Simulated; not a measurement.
Consider TlS.

Input file:

```
crystal:
  lattice:
    - [3.595635, 0.0, 0.0]
    - [0.0, 3.595635, 0.0]
    - [0.0, 0.0, 3.595635]
  atoms:
    - { symbol: Tl, position: [0.5, 0.5, 0.5] }
    - { symbol: S, position: [0.0, 0.0, 0.0] }
hamiltonian:
  xc:
    exchange: pbe
    correlation: pbe
    exx: { coeff: 0.25, omega: 0.15 }
  pseudopotentials: { kind: paw }
kpoints:
  mp_grid: { grid: [4, 4, 4] }
scf:
  occupations: { method: fermi_dirac, width: 0.05 }
output:
  forces: true
  stress: true
  eigenvalues: true
  write_density: true
  write_potential: true
  elf: true
  volumetric_format: npy
```

Command:

```sh
dft run input.yaml --threads 2 --pin off --max-ram 5632MiB --backend cpu --events-out ev --progress --plain --runs-dir out
```

Below, planes, directions and counts refer to the conventional cell (a = 3.60 Å, b = 3.60 Å, c = 3.60 Å, α = 90.00°, β = 90.00°, γ = 90.00°).

Space group Pm-3m; a cell that goes back to a database of computed crystals (as listed there, or changed since), not necessarily the ambient phase.

Computed with Kohn-Sham DFT of a periodic cell, HSE06 form with a typed share of exact exchange, built-in PAW.

What can the converged valence pseudo-density and electron localisation function tell about the bonding?

Tl–S (3.11 Å): ρ at the midpoint is about 0.17 e/Å³; the ELF peaks at about 0.85 in the valence shell of S, 0.9 Å from its nucleus, and drops to about 0.15 between the two atoms.

Does the calculation make it a metal, or give it a gap?

It is gapless in this calculation (a metal or semimetal).

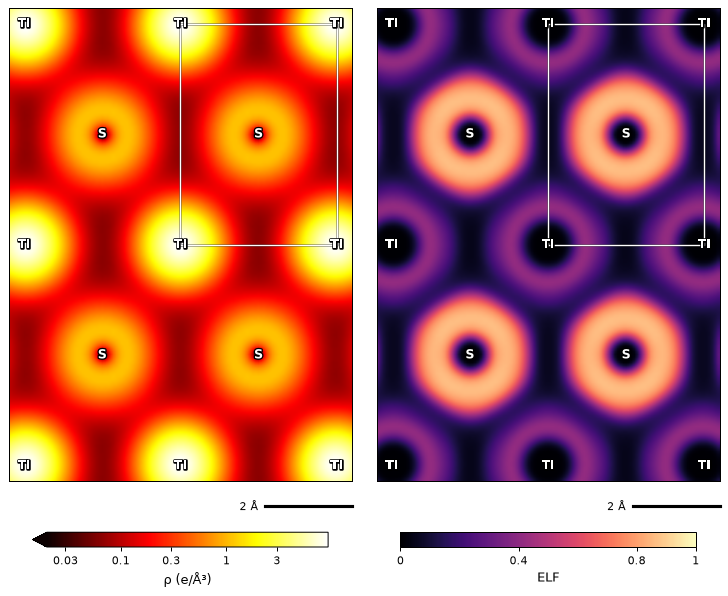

Computed valence pseudo-density and electron localisation function on the (101) plane of the conventional cell, in this order. 

Core electrons are frozen (PAW), and the valence fields are smoothed inside the atomic spheres.

Run time: a run of the calculation behind this (2 atoms in its input) took 6.8 s of wall time on 2 threads of Arm Neoverse V2, with a peak memory of 0.67 GiB. The host was shared, and the program was a development build.
